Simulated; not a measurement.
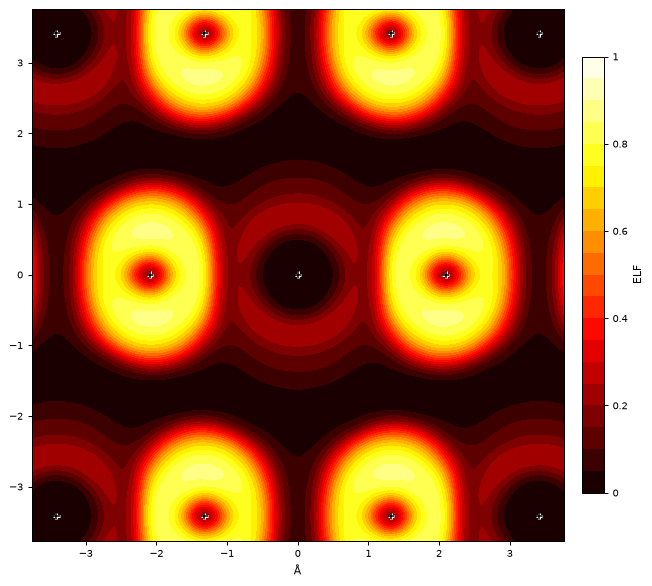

The ELF on a plane through atoms (crosses mark nuclei in the plane).

Level of theory: DFT PBE, scalar-relativistic, plane waves, PAW.

Candidates:
A. Si$_{2}$W, a = 3.13 Å, b = 3.13 Å, c = 8.10 Å, α = 90.00°, β = 90.00°, γ = 90.00°. Space group I4/mmm; changed on purpose from its base cell (strain -0.030 along x and y, +0.030 along z, atoms carried along); computed pressure about 7 GPa in this cell.
B. Nb$_{2}$N, a = 5.33 Å, b = 5.33 Å, c = 5.01 Å, α = 90.00°, β = 90.00°, γ = 120.00°. Space group P-31m; a cell that goes back to a database of computed crystals (as listed there, or changed since), not necessarily the ambient phase; computed pressure about −3 GPa in this cell; computed without spin polarisation.
C. SnO$_{2}$, a = 6.83 Å, b = 6.83 Å, c = 8.08 Å, α = 115.00°, β = 115.00°, γ = 90.00°. Space group P4₂/mnm; a cell that goes back to a database of computed crystals (as listed there, or changed since), not necessarily the ambient phase.

### Which candidate gave the map?

Candidate C: SnO$_{2}$ on the (001) plane of the calculation cell, which holds Sn and O. Sn–O (2.09 Å): the ELF peaks at about 0.80 in the valence shell of O, 0.6 Å from its nucleus, and is about 0.25 at the midpoint; no shared electron pair shows on this line.

Run times: 3 timed runs behind this (PBE single point; inputs of 3 to 24 atoms) took 4.1 s to 1.9 min of wall time each, on 2 to 4 threads of Intel Xeon Platinum 8488C (Sapphire Rapids) or Intel Xeon at 2.5 GHz (Skylake/Cascade Lake). The hosts were shared, so the times are rough. The program was a development build.
